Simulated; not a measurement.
The structure in question:

```cif
data_structure
_symmetry_space_group_name_H-M 'P 1'
_symmetry_Int_Tables_number 1
_cell_length_a 3.0350
_cell_length_b 3.0350
_cell_length_c 4.5180
_cell_angle_alpha 90.000
_cell_angle_beta 90.000
_cell_angle_gamma 90.000
_cell_volume 41.62
loop_
_atom_site_label
_atom_site_type_symbol
_atom_site_fract_x
_atom_site_fract_y
_atom_site_fract_z
_atom_site_occupancy
Hf1 Hf 0.00000 0.00000 0.00000 1
N1 N 0.50000 0.50000 0.00000 1
Hf2 Hf 0.50000 0.50000 0.50000 1
N2 N 0.00000 0.00000 0.50000 1
```

Q: Give a crystallographic description of this input.

A: The material is HfN. The symmetry is that of I4/mmm (No. 139), on a body-centred tetragonal lattice. The cell has 4 atoms, namely 2 Hf, 2 N. About every Hf there are twelve Hf and six N (3.03 to 3.12 Å to Hf, 2.15 to 2.26 Å to N). The coordination shell of N holds six Hf in an octahedral arrangement at 2.15 to 2.26 Å. The bonds build a three-dimensional framework.

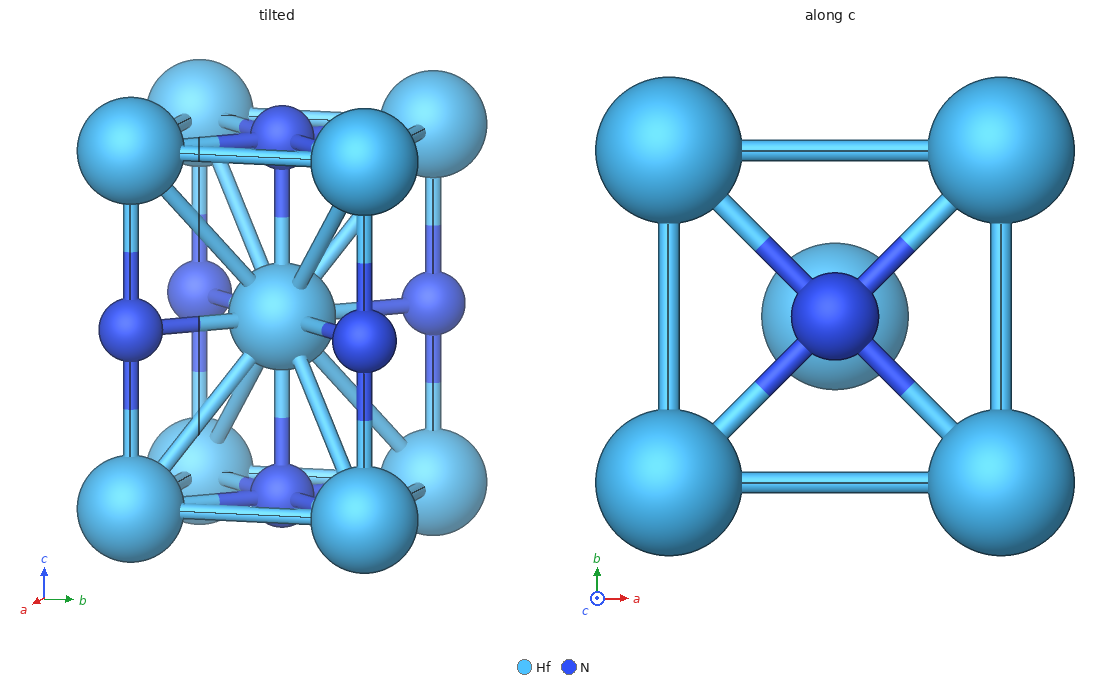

Drawn in the ball-and-stick manner and seen slightly off an axis and along the c axis. The conventional unit cell is outlined; an atom on or near a face, edge or corner is repeated at each equivalent position.

Starting structure: a structure as deposited in the Crystallography Open Database. The cell was then strained or its atoms displaced on purpose. It was run through an electronic-structure code as a DFT input.

At this level of theory the cell isn't at rest (compressed, at 40 GPa), so its distances can differ from those at equilibrium, the more so the softer the solid.

Cost: the r2SCAN single point behind this (2 atoms in its input) took 23 s on one thread (processor not recorded). The program was a development build.
